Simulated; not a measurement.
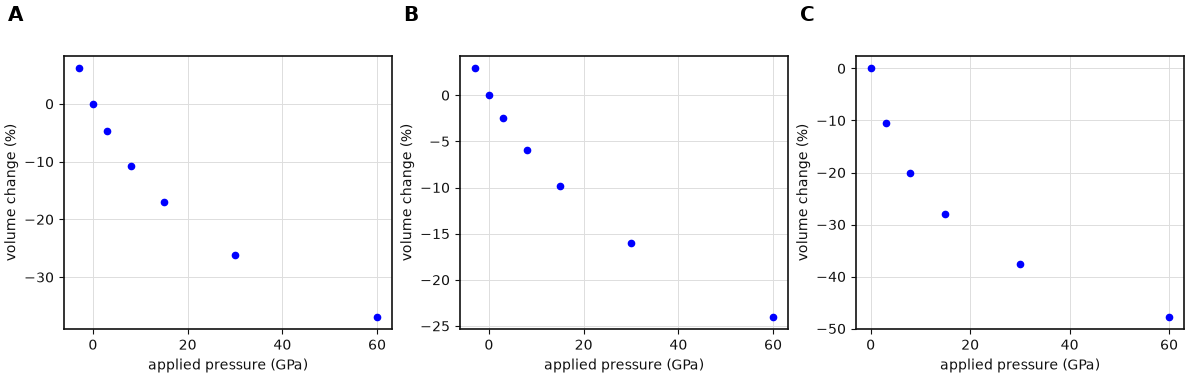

Each panel shows the volume change against applied pressure for one of these solids: CdF₂, Fm-3m (No. 225), 13.0 Å³/atom; TlI, Pm-3m (No. 221), 38.2 Å³/atom; Y₂In, P6_3/mmc (No. 194), 28.4 Å³/atom.

Calculation: volume, enthalpy and cell of a crystal along a series of hydrostatic pressures at zero temperature, keeping its symmetry; changes are against the given cell; the k mesh follows the cell and the gap; plane waves with PAW datasets, Γ-centred k mesh; energies extrapolated to zero smearing. Level: r2SCAN, no spin polarisation.

> Match the panels to the solids.

A is Y₂In (volume change from −36.89 % to 6.13 %); B is CdF₂ (volume change from −24.02 % to 2.90 %); C is TlI (volume change from −47.75 % to 0.00 %).

For TlI, limits of the calculation: a crossing between the sampled k points may be missed; narrow smearing for a metal.

Time and hardware: 20 timed runs behind this (inputs of 2 to 6 atoms) took 3 s to 5.4 min of wall time each (median 25 s), on 1 to 4 threads of various Arm Neoverse and Intel Xeon processors. The hosts were shared, so the times are rough. The program was a development build.
